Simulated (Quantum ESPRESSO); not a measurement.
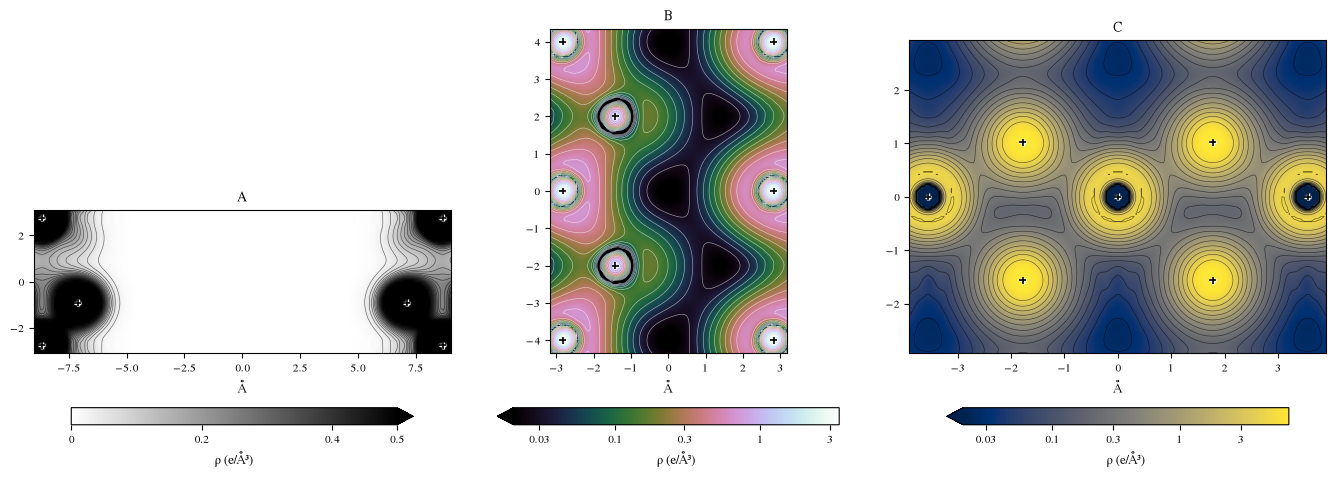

The valence electron density of 3 systems, each on a plane through atoms (crosses mark nuclei in the plane).

Theory: Kohn-Sham DFT of a periodic cell, PBEsol, GBRV 1.5 PBEsol in Quantum ESPRESSO.

System 1: MoS₂, the (110) plane of the conventional cell. Space group P-6m2; a structure from a database of computed crystals, not necessarily the ambient phase.

```
Mo S
1.0
     3.18413    0.00000    0.00000
    -1.59206    2.75753    0.00000
     0.00000    0.00000   17.33460
Mo S
1 2
Cartesian
  0.0000 0.0000 0.0000
  0.0000 1.8384 15.7833
  0.0000 1.8384 1.5513
```

System 2: HfO₂, the (010) plane of the conventional cell. Space group P4₂/nmc; a structure from a database of computed crystals, not necessarily the ambient phase.

```
Hf O
1.0
     3.55802    0.00000    0.00000
     0.00000    3.55802    0.00000
     0.00000    0.00000    5.17186
Hf O
2 4
Direct
  0.00000 0.00000 0.00000
  0.50000 0.50000 0.50000
  0.00000 0.50000 0.19721
  0.50000 0.00000 0.30279
  0.50000 0.00000 0.80279
  0.00000 0.50000 0.69721
```

System 3: AlAs, the (110) plane of the conventional cell. Space group F-43m.

### Match each panel to its system.

Panel A is system 1, MoS₂: the plane holds Mo and S. Mo–S (2.41 Å): ρ at the midpoint is about 0.61 e/Å³. Panel B is system 3, AlAs: the plane holds As and Al. Al–As (2.45 Å): ρ at the midpoint is about 0.47 e/Å³. Panel C is system 2, HfO₂: the plane holds Hf and O. Hf–O (2.05 Å): the density is about 0.72 e/Å³ at the midpoint.

Cost: 3 timed runs behind this (PBEsol single point; inputs of 2 to 6 atoms) took 8 to 46 s of wall time each, on 2 MPI ranks of Arm Neoverse V1 or Arm Neoverse V2. The hosts were shared, so the times are rough. Quantum ESPRESSO was version 7.5.
